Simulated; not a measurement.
**Energy of TiNb along an even scaling of the cell**

System: TiNb (Cmmm, 2 atoms in the cell).
Method: Kohn-Sham DFT of a periodic cell, LDA, built-in PAW, no spin polarisation.

The 7 runs differ only in the geometry, by an even scaling of the cell at fixed fractional positions. The structure derives from a Materials Project entry.

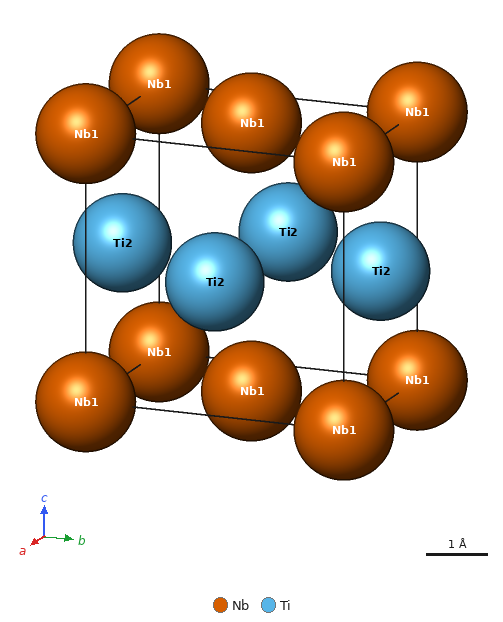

Figure 1. The structure of run 4 (spheres-only view of the cell 2 times as large as that of the calculation, set on its symmetry axes, seen slightly off an axis; atoms are numbered from 1 in the order of the input).

**Input of run 4**
```yaml
crystal:
  lattice:
    - [1.64100443, -2.31804545, 0.0]
    - [1.64100443, 2.31804545, 0.0]
    - [0.0, 0.0, 4.64594597]
  atoms:
    - { symbol: Nb, position: [0.0, 0.0, 0.0] }
    - { symbol: Ti, position: [0.5, 0.5, 0.5] }
hamiltonian:
  xc: lda
  pseudopotentials: { kind: paw }
kpoints:
  mp_grid: { grid: [10, 10, 6] }
scf:
  occupations: { method: fermi_dirac, width: 0.05 }
output:
  forces: true
  stress: true
  eigenvalues: true
```

Command:
```bash
dft run input.yaml --threads 2 --pin off --max-ram 5632MiB --backend cpu --events-out ev --progress --plain --runs-dir out
```

Lattice vectors (Å) and fractional positions of run 4:
```
   1.641004   -2.318045    0.000000
   1.641004    2.318045    0.000000
   0.000000    0.000000    4.645946
Nb  0.000000  0.000000  0.000000
Ti  0.500000  0.500000  0.500000
```

Run 2 differs from it as follows:
```diff
-    - [1.64100443, -2.31804545, 0.0]
-    - [1.64100443, 2.31804545, 0.0]
-    - [0.0, 0.0, 4.64594597]
+    - [1.6188259757, -2.2867166711, 0.0]
+    - [1.6188259757, 2.2867166711, 0.0]
+    - [0.0, 0.0, 4.5831552192]
```

**Results, with one run withheld**

| run | volume per atom (Å³) | free energy per atom, from the lowest run given (meV) | pressure (GPa) |
| --- | --- | --- | --- |
| 1 | 16.612 | 0.00 | −1.84 |
| 2 | 16.966 | ? | ? |
| 3 | 17.319 | 21.07 | −7.53 |
| 4 | 17.673 | 40.43 | −9.98 |
| 5 | 18.026 | 64.96 | −12.22 |
| 6 | 18.380 | 94.18 | −14.24 |
| 7 | 18.733 | 127.67 | −16.08 |

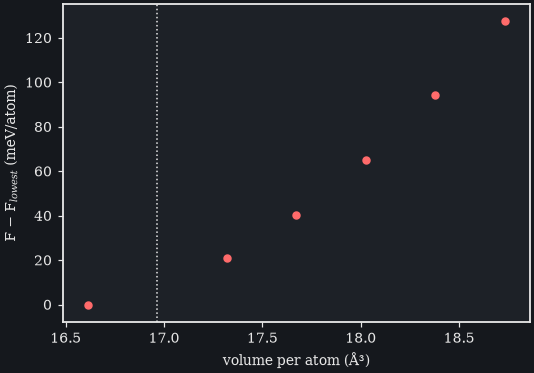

Figure 2. Free energy per atom of the runs given; the dotted line marks run 2.

What should run 2 give?

A cubic polynomial in V^(−2/3) (the Birch–Murnaghan form), fitted to the 6 runs given, misses them by at most 0.03 meV per atom. With x = V^(−2/3) − 0.14686 Å⁻², it reads F = 46.564 − 12011 x + 7.6623e+05 x² − 1.3771e+06 x³ (meV per atom). At run 2 it gives 7.42 meV per atom, and the run itself gives 7.40. The slope of the fit gives a pressure −dF/dV of −4.82 GPa there, and the run prints −4.82 GPa. The fit has no minimum inside this range.

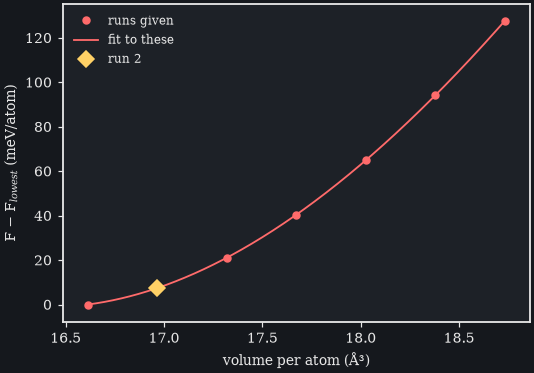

Figure 3. The fit and the withheld run.

**Output, shortened to warnings, some set-up lines, iterations and results (run 2)**
```
Basis set: ecut = 420 eV, 649 PW (Γ)
Symmetry: 8 space group operations
k-points: 124 of 600
Initial density: superposition of atomic densities (neutral atoms: chi_scale 0, normalization atom), corrected by the library's trained network
[...]
SCF iter   1: F=—  HF=-6892.849961 eV  |F-HF|=—  |Δ(HF+E_count)|=         —  Δρ=6.97e-3  dr2=7.59e-3  ethr=1.77e-3  ⟨swp⟩=5.1  Hψ=8826  notcnv=0
SCF iter   2: F=—  HF=-6892.848737 eV  |F-HF|=—  |Δ(HF+E_count)|=   1.22e-3  Δρ=3.87e-3  dr2=4.02e-3  ethr=3.04e-5  ⟨swp⟩=2.1  Hψ=3930  notcnv=0  defer=1
SCF iter   3: F=—  HF=-6892.848154 eV  |F-HF|=—  |Δ(HF+E_count)|=   5.83e-4  Δρ=5.94e-4  dr2=9.99e-5  ethr=1.61e-5  ⟨swp⟩=2.1  Hψ=2550  notcnv=0  defer=1
SCF iter   4: F=—  HF=-6892.848152 eV  |F-HF|=—  |Δ(HF+E_count)|=   1.98e-6  Δρ=3.10e-4  dr2=1.20e-4  ethr=4.00e-7  ⟨swp⟩=2.0  Hψ=3392  notcnv=0  defer=1
SCF iter   5: F=—  HF=-6892.848137 eV  |F-HF|=—  |Δ(HF+E_count)|=   1.47e-5  Δρ=5.30e-5  dr2=9.53e-7  ethr=4.00e-7  ⟨swp⟩=1.6  Hψ=2364  notcnv=0  defer=1
SCF iter   6: F=-6892.848137 eV  HF=-6892.848137 eV  |F-HF|=2.87e-8  |Δ(HF+E_count)|=   2.28e-7  Δρ=1.07e-5  dr2=3.80e-8  ethr=4.00e-10  ⟨swp⟩=2.8  Hψ=7974  notcnv=0
SCF 1 converged in 6 iterations: F = -6892.848137 eV  dr2 = 3.80e-8
SCF converged after 6 iterations
Free energy (F): -6892.848137 eV
Harris-Foulkes:  -6892.848137 eV  (|F-HF|=2.87e-8)
Internal energy: -6892.820338 eV  (E = F + TS)
E sigma→0 (E₀):  -6892.834237 eV
Entropy (-TS):   -0.027799 eV (-13.899 meV/atom)
Fermi energy:    15.979765 eV
--- Per-component energies (eV) ---
  E_band       = -209.398397
  E_kinetic    = 670.211400
  E_local      = -1469.605686  (includes V_loc(G=0)·N_el)
  E_nonlocal   = 137.412536
  E_hartree    = 535.589575
  E_xc         = -271.744114
  E_vxc        = -335.135230  (∫ρ·V_xc dr)
  E_paw        = -3964.617358  (= ΣΔE_a)
  E_vpaw       = -283.464436  (= ΣTr[D̂ρ^β])
  E_aug_tail   = 0.000110  (compensation charges beyond the density's cutoff)
  E_ewald      = -2530.818445
  E_core_change = 0.751645  (= ΣΔE_core)
  E_smearing   = -0.027799  (= −TS)
  E_closure    = 0.000000  (closes the sum)
  Σ components = -6892.848137   (vs F -6892.848137, Δ=0.00e0)
--- Forces (eV/Å), atoms counted from 1 ---
  atom   1  Nb     0.00000000     0.00000000     0.00000000
  atom   2  Ti    -0.00000000     0.00000000     0.00000000
  max |Σ_I F_I| component: 6.21e-30 eV/Å
--- Stress (GPa, compression-positive) ---
       -5.518568       0.000000       0.000000
        0.000000      -4.497373       0.000000
        0.000000       0.000000      -4.443976
  P = ⅓ Tr σ = -4.8200 GPa (-48.200 kbar)
```

Time and hardware: 7 timed runs behind this (LDA single point; inputs of 2 atoms) took 1.4 to 2.4 s of wall time each (median 1.9 s), on 2 threads of Intel Xeon Platinum 8375C (Ice Lake). The hosts were shared, and the program was a development build.
